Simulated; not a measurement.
# SnO (slab): what the fields show

Input

```
crystal:
  lattice:
    - [3.820559223, -1.44282e-05, 0.0]
    - [1.45033e-05, 3.820559223, 0.0]
    - [0.0, 0.0, 42.0562108187]
  atoms:
    - { symbol: Sn, position: [0.7499972411, 0.2500027589, 0.4045550556] }
    - { symbol: O, position: [0.2499972411, 0.2500027589, 0.4326609246] }
    - { symbol: O, position: [0.7499972411, 0.7500027589, 0.4326609246] }
    - { symbol: Sn, position: [0.2499972411, 0.7500027589, 0.4607667936] }
    - { symbol: Sn, position: [0.2499972411, 0.2500027589, 0.5392332064] }
    - { symbol: O, position: [0.7499972411, 0.2500027589, 0.5673390754] }
    - { symbol: O, position: [0.2499972411, 0.7500027589, 0.5673390754] }
    - { symbol: Sn, position: [0.7499972411, 0.7500027589, 0.5954449444] }
  periodic: [true, true, false]
basis:
  ecutwfc: 420
kpoints:
  mp_grid: { grid: [6, 6, 1] }
  band_path:
    path:
      - [0, 0, 0]
      - [0.5, 0, 0]
      - [0.5, 0.5, 0]
      - [0, 0.5, 0]
      - [0, 0, 0]
      - [0.5, 0.5, 0]
    npoints: 8
hamiltonian:
  xc: pbe
  dispersion: d3bj
scf:
  occupations: { method: gaussian, width: 0.02 }
output:
  forces: true
  stress: true
  eigenvalues: true
  write_density: true
  write_potential: true
  elf: true
  volumetric_format: npy
relax:
  adjacent_minimum: "off"
  f_tol: 0.01
  max_steps: 50
  constraints: [{ sites: [0, 4], fix: xy }]
```

Run with:

```sh
dft run input.yaml --threads 2 --pin off --max-ram 5120MiB --backend cpu --events-out ev --progress --plain --runs-dir out
```

The fields are those of the run's last geometry, not of the input's.

These are results of an electronic-structure code, DFT PBE+D3(BJ), scalar-relativistic, plane waves, PAW, not measurements.

The density is the valence pseudo-density of a PAW calculation; it isn't the true density close to the nuclei.

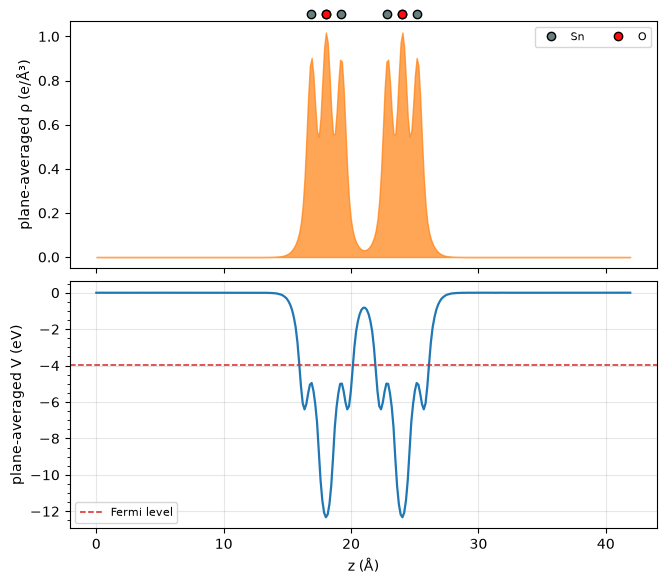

Figure 1. Plane average of the electrostatic potential energy of an electron and of the valence electron density across the slab. Circles mark the heights of the atoms.

**How far above the Fermi level of the calculation is the vacuum level?**

4.0 eV. The slab has a gap, so where the Fermi level lies in it, or at its edge, is a convention, and this isn't a work function in the metallic sense.

**How thick is the slab, and how wide the vacuum?**

The outermost nuclei are 8.3 Å apart, in 6 atomic planes; the rest of the cell's height, 33.7 Å, is vacuum.

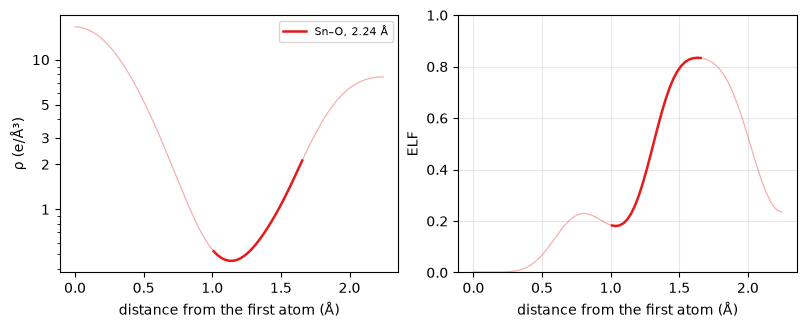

Figure 2. Valence charge density (pseudo) and electron localisation function along straight lines between neighbouring atoms. Thin, pale parts lie inside the atomic spheres.

**What can be read from the curves?**

Sn–O (2.24 Å): ρ is about 0.45 e/Å³ halfway; the ELF peaks at about 0.85 in the valence shell of O, 0.6 Å from its nucleus, and is about 0.20 at the midpoint; no localised pair shows between them.

The PBE+D3(BJ) relaxation behind this (8 atoms in its input) needed 94 s (wall time) on 2 threads of Intel Xeon 6975P-C (Granite Rapids), with a peak memory of 1.3 GiB. The host was shared with other jobs. The program was a development build.
